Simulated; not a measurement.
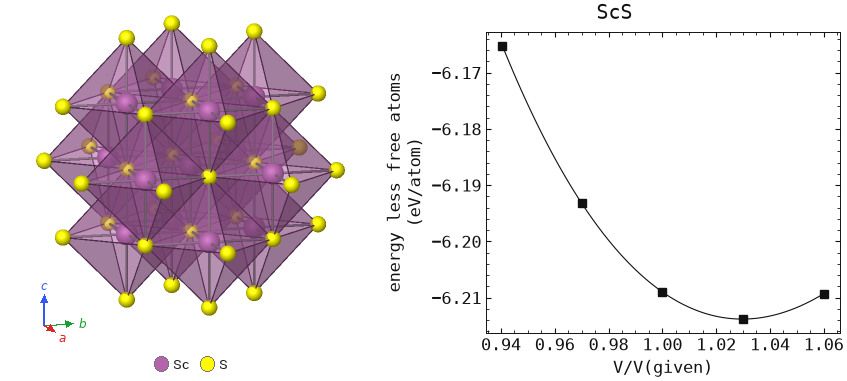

The figure shows the energy less free atoms against V/V(given) for ScS, space group Fm-3m (No. 225). The conventional cell is drawn beside the plot.

The given structure:
```
Sc S
1.0
     0.00000    2.58300    2.58300
     2.58300    0.00000    2.58300
     2.58300    2.58300    0.00000
Sc S
1 1
Direct
  0.50000 0.50000 0.50000
  0.00000 0.00000 0.00000
```

Computed with an electronic-structure code: periodic Kohn-Sham DFT of a crystal at fixed atoms, scaled to the stated factor times the given cell; pressure positive in compression, energy less spherical unpolarised free atoms. Level: PBE.

method all-electron LAPW; relativity scalar; k mesh 10×10×10; occupations Fermi–Dirac; smearing width 0.02 eV; basis error target 0.25 (meV/atom); nucleus Gaussian.

V(given) is 17.23 Å³/atom.

From this curve and the settings, what does the calculation give for the pressure at the same points?

The pressure falls from 11.0 GPa at V/V(given) 0.941 to −2.7 GPa at 1.060, and changes sign near 1.030.

```csv
V/V(given),pressure (GPa)
0.941,11.0
0.970,6.8
1.000,3.1
1.030,0.0
1.060,-2.7
```

Run times: 5 timed runs behind this (inputs of 2 atoms) took 10 to 19 s of wall time each (median 11 s), on one thread (processor not recorded). The program was a development build.
